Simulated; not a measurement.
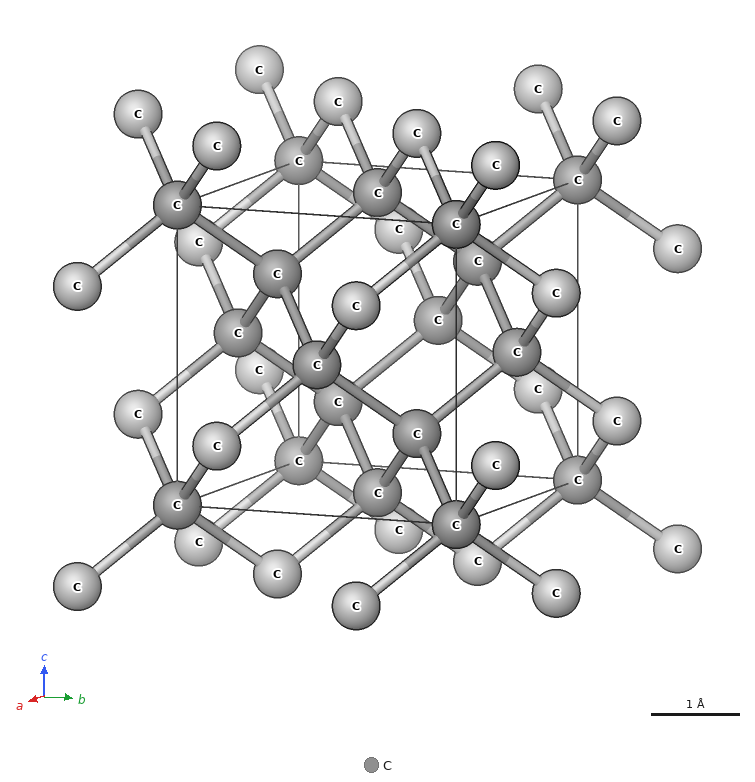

Fig. 1: The structure as given in the input (ball-and-stick view of the cell 4 times as large as that of the calculation, set on its symmetry axes, seen slightly off an axis; neighbours outside the cell are drawn fainter). An atom can appear more than once, as a periodic image. Near neighbours in the periodic cell (some may lie outside the picture): C has 4 C at 1.51 Å.

Single-point calculation, with input and output: C

- system: C (Fd-3m, 2 atoms in the cell)
- method: DFT r2SCAN, scalar-relativistic, plane waves, PAW, no spin polarisation

The structure derives from an entry of the Crystallography Open Database. It belongs to a series of runs on one base structure; here: volume × 0.94.

What the program printed:
```
Engine: dft, x86_64-unknown-linux-gnu
Pseudopotentials: kind: paw
Pseudopotential: C, paw, valence charge 4, recommended cutoff 500 eV (meta_gga), C.paw
Functional definition: r2SCAN
  parameter k0 = 0.174
  parameter k1 = 0.065
  parameter a1 = 4.9479
  exchange = r2scan_x(k0 = k0, k1 = k1, a1 = a1)
  correlation = r2scan_c
Crystal: 2 atoms, lattice volume = 10.605 Å³
Basis set: ecut = 500 eV, 283 PW (Γ), exchange–correlation on 72×72×72 points (64 copies of the dense FFT grid, shifted against one another)
Bands: 8, of which v1, the nominal top of the filled ones, is band 4 counted from 1 (3 counted from 0)
Symmetry: 48 space group operations
Space group: Fd-3m (ITA 227), of the structure as read, at distance tolerance 2.2e-5 Å
k-points: 72 of 1728
Non-local potential: C, projectors of the file, l = 0: 2, l = 1: 2, l = 2: 1
PAW form: soft (Blöchl's): semilocal exchange-correlation on the pseudo side does not see the compensation charge
PAW frozen core: C, regenerated for the run's functional (the file was generated under x = pbe(κ = 0.804, μ = 0.2195149727645171), c = pbe(β = 0.06672455060314922))
PAW one-centre angular grid: C, 302 points (default); XC on 239 of its mesh's 2573 points in the sphere
Initial density: superposition of atomic densities (neutral atoms: chi_scale 0, normalization atom), corrected by the library's trained network
Initial wavefunctions: pseudopotential atomic-orbital guess
Functional: x = r2scan, c = r2scan; τ floored in thin density (d = 2e-4 eV/Å³)
SCF iter   1: F=—  HF=-502.986918 eV  |F-HF|=—  |Δ(HF+E_count)|=         —  Δρ=9.46e-3  dr2=2.90e-3  dr2_τ=4.63e-1  ethr=1.77e-3  ⟨swp⟩=5.6  Hψ=4109  notcnv=0
preconditioner: auto → none  [insulator: Δε(μ)=4.465 eV  Ē_g=21.822 eV  σ=0.020 eV  W_gap=1.00  n_scr=0 (ndim 8)  ℏωp=32.3 eV  f_vac=0.000  D(μ)=0.00/eV (n_scr^D=0)  ε∞_Penn≈3.2]
SCF iter   2: F=—  HF=-503.048590 eV  |F-HF|=—  |Δ(HF+E_count)|=   6.17e-2  Δρ=5.91e-3  dr2=1.05e-3  dr2_τ=7.03e-5  ethr=3.62e-5  ⟨swp⟩=2.8  Hψ=1863  notcnv=0
SCF iter   3: F=—  HF=-503.048636 eV  |F-HF|=—  |Δ(HF+E_count)|=   4.52e-5  Δρ=1.38e-3  dr2=6.03e-5  dr2_τ=1.30e-5  ethr=1.31e-5  ⟨swp⟩=3.0  Hψ=1115  notcnv=0
SCF iter   4: F=—  HF=-503.048653 eV  |F-HF|=—  |Δ(HF+E_count)|=   1.70e-5  Δρ=2.03e-4  dr2=1.22e-6  dr2_τ=1.01e-7  ethr=7.54e-7  ⟨swp⟩=1.9  Hψ=799  notcnv=0
iter 5 did not close the SCF: its close was put off for the readings that it lacked (scf_convergence_deferred on its scf_iter line)
SCF iter   5: F=-503.048654 eV  HF=-503.048654 eV  |F-HF|=2.45e-8  |Δ(HF+E_count)|=   1.07e-6  Δρ=3.78e-5  dr2=4.50e-8  dr2_τ=5.65e-9  ethr=1.53e-8  ⟨swp⟩=2.0  Hψ=863  notcnv=0
SCF iter   6: F=-503.048654 eV  HF=-503.048654 eV  |F-HF|=3.05e-11  |Δ(HF+E_count)|=   2.77e-8  Δρ=1.04e-6  dr2=2.71e-11  dr2_τ=5.70e-12  ethr=5.62e-10  ⟨swp⟩=5.1  Hψ=2794  notcnv=0
SCF 1 converged in 6 iterations: F = -503.048654 eV  dr2 = 2.71e-11
  greatest PAW one-centre occupation: 0.670 electrons in one spin orbital (limit 2), on the C atom at site 1 (counted from 0), in its partial waves of l = 0
```

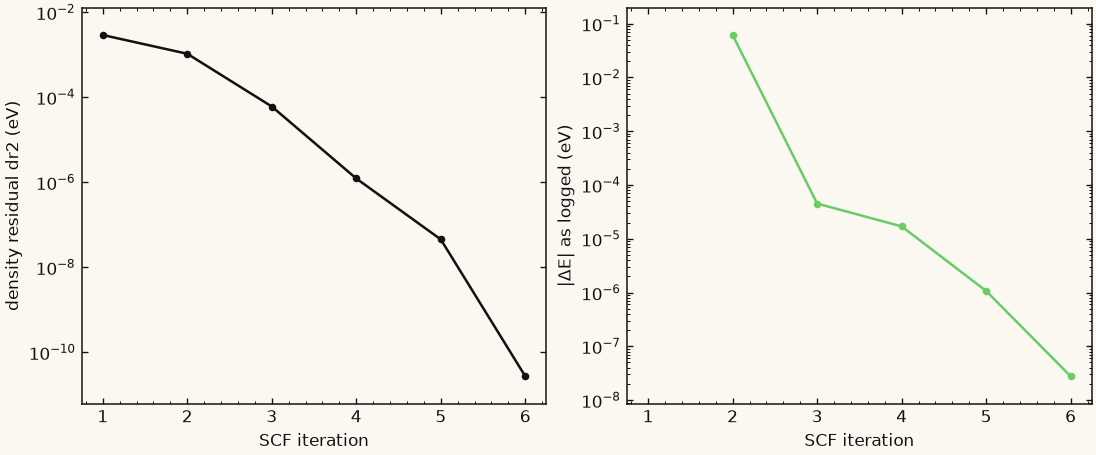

Fig. 2: Convergence of the self-consistent field: density residual dr2 and size of the energy change against the SCF iteration. The residual falls at every step.

```
SCF converged after 6 iterations
Free energy (F): -503.048654 eV
Harris-Foulkes:  -503.048654 eV  (|F-HF|=3.05e-11)
Internal energy: -503.048654 eV  (E = F + TS)
E sigma→0 (E₀):  -503.048654 eV
Fermi energy:    16.806399 eV
--- Per-component energies (eV) ---
  E_band       = 36.761765
  E_kinetic    = 189.013006
  E_local      = -116.385236  (includes V_loc(G=0)·N_el)
  E_nonlocal   = 53.419902
  E_hartree    = 25.796942
  E_xc         = -97.127406
  E_vxc        = -134.288835  (∫ρ·V_xc dr)
  E_paw        = -201.859522  (= ΣΔE_a)
  E_vpaw       = -13.669199  (= ΣTr[D̂ρ^β])
  E_aug_tail   = 0.000009  (compensation charges beyond the density's cutoff)
  E_vtau       = 7.078258  (kinetic-family band-sum trace: ∫τ·v_τ [+ j·A + Jᵃ·Aᵃ] dr)
  E_ewald      = -355.856801
  E_core_change = -0.049547  (= ΣΔE_core)
  E_smearing   = -0.000000  (= −TS)
  E_closure    = -0.000000  (closes the sum)
  Σ components = -503.048654   (vs F -503.048654, Δ=0.00e0)
--- Forces (eV/Å), atoms counted from 1 ---
  atom   1  C     -0.00000000    -0.00000000     0.00000000
  atom   2  C     -0.00000000    -0.00000000    -0.00000000
  max |Σ_I F_I| component: 9.25e-17 eV/Å
--- Stress (GPa, compression-positive) ---
       31.215583       0.000000       0.000000
        0.000000      31.215583       0.000000
       -0.000000      -0.000000      31.215583
  P = ⅓ Tr σ = 31.2156 GPa (312.156 kbar)
--- Band table (eV; the first three rows and the last of 72) ---
  k-point 0: bands = ["-9.0857", "14.5380", "14.5380", "14.5380", "20.6093", "20.6093", "20.6093", "29.9514"]
  k-point 1: bands = ["-8.8756", "13.1565", "14.1690", "14.1690", "21.0934", "21.0934", "21.4555", "30.1040"]
  k-point 2: bands = ["-8.2479", "10.3412", "13.3748", "13.3748", "22.1346", "22.1346", "22.7603", "30.5332"]
  k-point 71: bands = ["1.3527", "1.3527", "5.2270", "5.2270", "26.1317", "26.1317", "28.3712", "28.3712"]
```

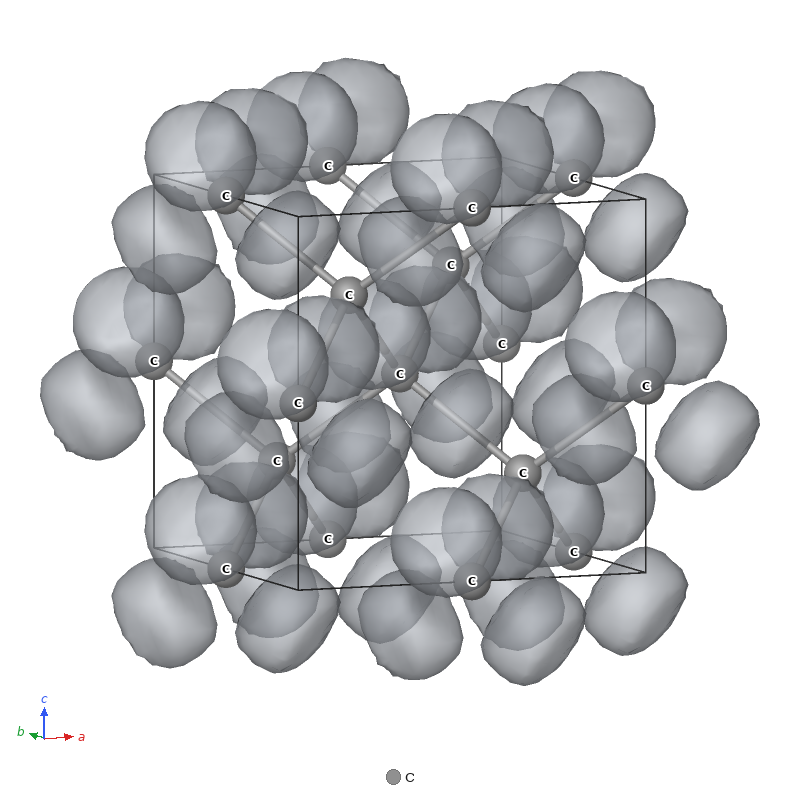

Fig. 3: Isosurface of the electron localisation function at 0.7 (grey), seen slightly off an axis. Only the valence region is drawn (cores and ρ < 0.01 e/Å³ removed). Sticks mark near contacts. The outline is the cell set on symmetry axes. The plotted fields are those of the smooth pseudo-waves, so they aren't physical inside the PAW spheres.

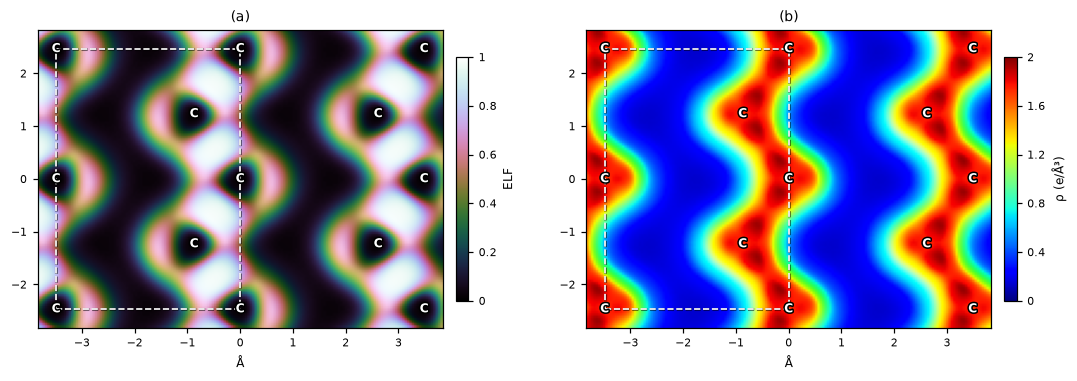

Fig. 4: (a) ELF; (b) valence charge density (pseudo) on the (101) plane of the conventional cell. The section cuts through C sites. C–C (1.51 Å): ρ is about 1.8 e/Å³ halfway; the ELF peaks at about 0.95 between the atoms, which marks localised, shared-pair bonding. Away from the nuclei the density in this plane falls to 0.1 e/Å³ at its lowest.

This output came from the following input.

Input file:
```yaml
crystal:
  lattice:
    - [0.0, 1.743802157, 1.743802157]
    - [1.743802157, 0.0, 1.743802157]
    - [1.743802157, 1.743802157, 0.0]
  atoms:
    - { symbol: C, position: [0.0, 0.0, 0.0] }
    - { symbol: C, position: [0.25, 0.25, 0.25] }
basis:
  ecutwfc: 500
kpoints:
  mp_grid: { grid: [12, 12, 12] }
hamiltonian:
  xc: r2scan
scf:
  occupations: { method: gaussian, width: 0.02 }
output:
  forces: true
  stress: true
  eigenvalues: true
  write_density: true
  write_potential: true
  elf: true
  volumetric_format: npy
```

Command:
```bash
dft run input.yaml --threads 1 --pin off --max-ram 2560MiB --backend cpu --events-out ev --progress --plain --runs-dir out
```

Key numbers:

| quantity | value |
| --- | --- |
| outcome | converged |
| space group (tolerance 0.01 Å) | Fd-3m (227) |
| electrons treated | 8 |
| free energy | −503.0487 eV |
| Fermi energy | 16.806 eV |
| gap on the k-point mesh | 4.54 eV |
| pressure | 31.22 GPa |
| largest force (length of the vector) | under 0.001 eV/Å |
| hardware | 1 thread of Intel Xeon @ 2.50GHz (Skylake/Cascade Lake), 189 GiB of memory available, shared host |
| wall time | 3.4 s |
| peak memory | 0.3 GiB |

Remarks:

The cell is under a pressure of 31 GPa at this level, so it is not at its volume of zero pressure.
